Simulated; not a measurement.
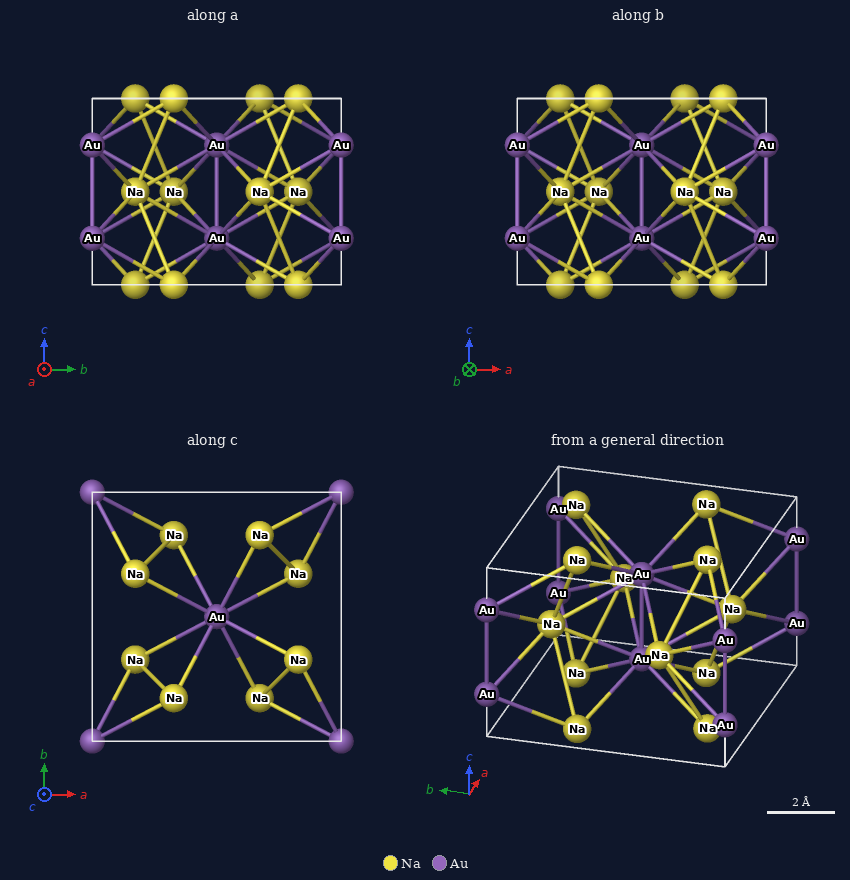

The image is a ball-and-stick drawing of a crystal, viewed along the a axis, along the b axis, along the c axis and from a general direction. Lines trace the edges of the conventional unit cell.

Edges and angles: a = 7.437 Å, b = 7.437 Å, c = 5.568 Å, α = 90.00°, β = 90.00°, γ = 90.00°.

Question: What is the chemical formula?

Answer: Na2Au. The cell holds 8 Na, 4 Au, counting shared atoms by their share.

Question: Determine the space group.

Answer: I4/mcm (No. 140), with Na on 8h and Au on 4a.

Question: How do the bonded atoms link up through the crystal?

Answer: The bonds build a three-dimensional framework.

The initial geometry was a structure as deposited in the Crystallography Open Database. Earlier steps of the study, as a rule a relaxation of our own, may have changed the cell and positions, so they can lie some per cent off the listed ones. An electronic-structure calculation with the program was run on it.

Run time: the run behind this (6 atoms in its input, 2 SCF iterations) took 4.3 min of wall time on 4 threads of Arm Neoverse V1, with a peak memory of 2.5 GiB. The host was shared with other jobs. The program was a development build.
